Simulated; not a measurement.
Run report: In₂₇P₂₇F (charge −1), single-point calculation (part 3 of 3)

The same run, continued: In₂₇P₂₇F (defect cell, 55 atoms in the cell, total charge −1); DFT PBE, scalar-relativistic, plane waves, PAW, spin-polarised; cutoff 420 eV, 1×1×1 k-mesh, Gaussian smearing of 0.05 eV, collinear spins. The structure derives from an entry of the Crystallography Open Database.

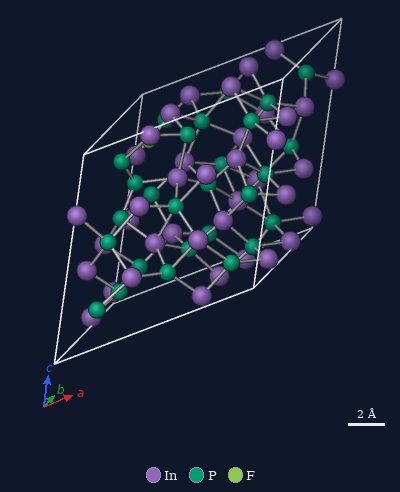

Figure 1. The structure as given in the input (ball-and-stick view of the cell of the calculation, seen slightly off an axis). An atom can appear more than once, as a periodic image.

Output, continued
```
  k-point 0 ↓: bands = ["-14.5104", "-6.6364", "-6.4903", "-6.4879", "-6.4522", "-6.4367", "-6.4324", "-6.4177", "-6.4069", "-6.3997", ... 94 levels left out ..., "-6.0354", "-6.0336", "-6.0295", "-6.0279", "-6.0231", "-6.0226", "-6.0190", "-6.0171", "-6.0138", "-6.0105", "-6.0081", "-6.0058", "-5.9909", "-5.9722", "-5.9628", "-5.9574", "-5.9527", "-5.9503", "-5.9421", "-5.9361", "-5.9327", "-5.9193", "-5.9070", "-5.8988", "-5.8585", "-5.8482", "-5.8097", "-5.6979", "-5.6777",
      "-5.6548", "-5.6451", "-5.6173", "-4.4047", "-3.4108", "-2.6803", "-2.5885", "-2.5329", "-2.5019", "-2.4324", "-2.3397", "-2.2447", "-2.1698", "-2.1191", "-2.0060", "-1.9747", "-1.8866", "-1.8365", "-1.4288", "-1.3647", "-1.3046", "-1.2563", "-1.1963", "-1.1769", "-1.0159", "-0.9609", "-0.8876", "-0.8157", "-0.7833", "-0.0753", "1.9934", "2.0806", "2.2292", "2.3102", "2.3711", "2.4115", "2.4319", "2.4977", "2.5843", "2.7023",
      "2.7203", "2.7754", "2.8239", "2.8956", "3.0299", "3.1241", "3.1895", "3.2759", "3.2994", "3.3547", "3.4037", "3.5279", "3.5525", "3.7375", "3.8085", "3.8782", "3.9507", "4.0834", "4.2650", "4.4015", "4.5200", "4.5530", "4.6853", "4.8176", "4.8953", "5.0193", "5.1764", "5.2177", "5.2956", "5.4133", "5.6028", "5.6848", "5.8328", "5.8906", "5.9194", "5.9540", "6.0150", "6.0895", "6.1550", "6.1910",
      "6.2689", "6.3060", "6.3297", "6.3727", "6.4043", "6.5211", "6.5624", "6.5756", "6.5916", "6.6124", "6.6612", "6.7352", "6.7698", "6.7955", "6.8201", "6.8443", "6.9224", "6.9502", "7.0300", "7.0694", "7.0992", "7.1881", "7.2010", "7.3302", "7.3495", "7.4352", "7.5098", "7.6275", "7.7382", "7.7896", "7.7984", "7.8646", "8.0600", "8.2095", "8.6493", "8.7601", "9.1080", "9.1359", "9.1806", "9.3586",
      "9.5250", "9.6350", "9.7109", "9.7337", "9.7765", "9.8301", "10.0080", "10.0276", "10.0981", "10.2320", "10.2483", "10.3041", "10.3748", "10.4246", "10.5470", "10.5684", "10.7177", "10.8066", "10.8447", "10.8886", "11.0378", "11.0987", "11.1581", "11.2319", "11.3755", "11.4963", "11.5260", "11.6574", "11.7260", "11.7343", "11.7834", "11.8626", "11.9880", "12.0175", "12.0192", "12.1107", "12.1689", "12.1838", "12.2973", "12.3141",
      "12.3909", "12.4433", "12.4612", "12.5406", "12.5810", "12.6834", "12.7285", "12.9128", "12.9722", "12.9935", "13.1690"]
--- Löwdin populations: 55 sites ---
  site symbol       q [e]    m [muB]
     0     In     12.7289     0.0000
     1     In     12.7303    -0.0000
     2     In     12.7373     0.0000
     3     In     12.7177    -0.0000
     4     In     12.7201    -0.0000
     5     In     12.7124    -0.0000
     6     In     12.6804     0.0000
     7     In     12.7565    -0.0000
     8     In     12.7387     0.0000
     9     In     12.7411    -0.0000
    10     In     12.7307     0.0000
    11     In     12.7196     0.0000
    12     In     12.5188     0.0000
    13     In     12.7218    -0.0000
    14     In     12.6967    -0.0000
    15     In     12.7455    -0.0000
    16     In     12.7352    -0.0000
    17     In     12.7157     0.0000
    18     In     12.7020    -0.0000
    19     In     12.7531    -0.0000
    20     In     12.8906    -0.0000
    21     In     12.7823    -0.0000
    22     In     12.7206     0.0000
    23     In     12.6791    -0.0000
    24     In     12.7125    -0.0000
    25     In     12.7104     0.0000
    26     In     12.6977    -0.0000
    27      P      5.2331     0.0000
    28      P      5.2499     0.0000
    29      P      5.1178     0.0000
    30      P      5.2579     0.0000
    31      P      5.1141    -0.0000
    32      P      4.8542     0.0000
    33      P      5.2387     0.0000
    34      P      5.2263    -0.0000
    35      P      5.2913    -0.0000
    36      P      5.2762     0.0000
    37      P      5.2941     0.0000
    38      P      5.2870    -0.0000
    39      P      5.2790    -0.0000
    40      P      5.2633    -0.0000
    41      P      5.2675     0.0000
    42      P      5.2660    -0.0000
    43      P      5.2928    -0.0000
    44      P      5.2665    -0.0000
    45      P      5.2605     0.0000
    46      P      5.2608    -0.0000
    47      P      5.2753    -0.0000
    48      P      5.2825    -0.0000
    49      P      5.2770     0.0000
    50      P      5.2750    -0.0000
    51      P      5.2971    -0.0000
    52      P      5.2832    -0.0000
    53      P      5.2212    -0.0000
    54      F      7.5350    -0.0000
  spilling = 0.002957 (of n_electrons = 494.000000)
--- Bader charges: 55 sites ---
  site symbol  charge [e]  shift [e]    m [muB]
     0     In      0.8291     0.0024     0.0000
     1     In      0.8160     0.0023     0.0000
     2     In      0.8115     0.0024     0.0000
     3     In      0.8478     0.0026     0.0000
     4     In      0.8061     0.0020     0.0000
     5     In      0.8505     0.0028     0.0000
     6     In      0.8637     0.0022     0.0000
     7     In      0.8142     0.0028     0.0000
     8     In      0.8506     0.0017     0.0000
     9     In      0.8233     0.0024     0.0000
    10     In      0.8283     0.0026     0.0000
    11     In      0.8397     0.0028     0.0000
    12     In      1.0299     0.0016     0.0000
    13     In      0.8671     0.0025     0.0000
    14     In      0.8507     0.0026     0.0000
    15     In      0.8249     0.0026     0.0000
    16     In      0.8262     0.0025     0.0000
    17     In      0.7926     0.0013     0.0000
    18     In      0.8758     0.0014     0.0000
    19     In      0.8260     0.0005     0.0000
    20     In      0.5648     0.0001     0.0000
    21     In      0.7352     0.0010     0.0000
    22     In      0.8377     0.0028     0.0000
    23     In      0.8138     0.0029     0.0000
    24     In      0.8554     0.0029     0.0000
    25     In      0.8755     0.0024     0.0000
    26     In      0.8343     0.0028     0.0000
    27      P     -0.8677     0.0026     0.0000
    28      P     -0.8811     0.0023     0.0000
    29      P     -0.6290     0.0018     0.0000
    30      P     -0.7644     0.0023     0.0000
    31      P     -0.6289     0.0023     0.0000
    32      P     -0.1449     0.0001     0.0000
    33      P     -0.8488     0.0025     0.0000
    34      P     -0.7800     0.0016     0.0000
    35      P     -0.9298     0.0029     0.0000
    36      P     -0.8714     0.0021     0.0000
    37      P     -0.9526     0.0022     0.0000
    38      P     -0.9210     0.0020     0.0000
    39      P     -0.8978     0.0028     0.0000
    40      P     -0.8967     0.0029     0.0000
    41      P     -0.8851     0.0020     0.0000
    42      P     -0.8739     0.0024     0.0000
    43      P     -0.9417     0.0019     0.0000
    44      P     -0.8736     0.0022     0.0000
    45      P     -0.8511     0.0020     0.0000
    46      P     -0.8848     0.0022     0.0000
    47      P     -0.8743     0.0027     0.0000
    48      P     -0.9075     0.0029     0.0000
    49      P     -0.9143     0.0018     0.0000
    50      P     -0.9022     0.0025     0.0000
    51      P     -0.9344     0.0019     0.0000
    52      P     -0.9251     0.0019     0.0000
    53      P     -0.8245     0.0024     0.0000
    54      F     -0.7845     0.0003     0.0000
  estimated error of the sums over rays = 6.2e-4 e
```

Summary

- outcome: converged
- electrons treated: 494
- free energy: −172341.5755 eV
- Fermi energy: 8.429 eV
- gap on the k-point mesh: 0.44 eV
- net moment of the cell: 0.00 μB
- integrated absolute moment: 0.00 μB
- largest force (length of the vector): 0.336 eV/Å
- hardware: 8 threads of Arm Neoverse V2, 24 GiB of memory available, shared host
- wall time: 79 s (CPU time 10 min)
- peak memory: 2.5 GiB

Remarks

Warnings of the run: starting moments were lost or changed. The cell is charged and computed with a neutralising background, so its energy and pressure depend on the cell and aren't those of a real crystal. The mesh needn't hold the band edges, so the true gap of this method can differ. The k-point mesh may be coarse for a cell of this size, so the results may not be converged.
